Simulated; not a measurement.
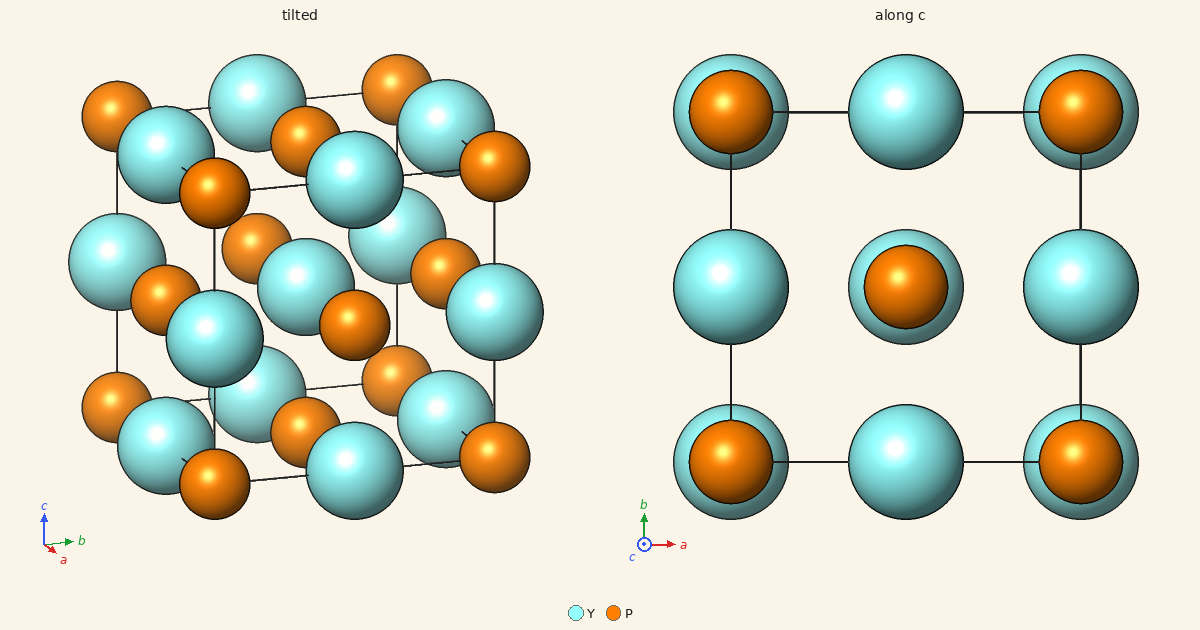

Shown here is a spheres-only view of the crystal, taken slightly off an axis and along the c axis. The wireframe shows the drawn cell (a repeat of the simulation cell).

State composition, symmetry and coordination.

- The formula is YP.
- Strictly the space group is I4/mmm (No. 139, within 0.01 Å). It is a distorted form of a face-centred cubic structure, space group Fm-3m (No. 225) within 0.25 Å: rock salt (NaCl type).
- The cell has 8 atoms, namely 4 Y, 4 P.
- Around each Y lie six P in an octahedral arrangement. P sits among six Y in an octahedral arrangement.

The starting point was a structure as deposited in the Crystallography Open Database. The cell was then strained or its atoms displaced on purpose. The program was used for an electronic-structure calculation on it.

At this level of theory the cell isn't at rest (compressed, at 4 GPa), so its distances can differ from those at equilibrium, the more so the softer the solid.

Time and hardware: the run behind this (2 atoms in its input) needed 14 s on one thread (processor not recorded). The program was a development build.
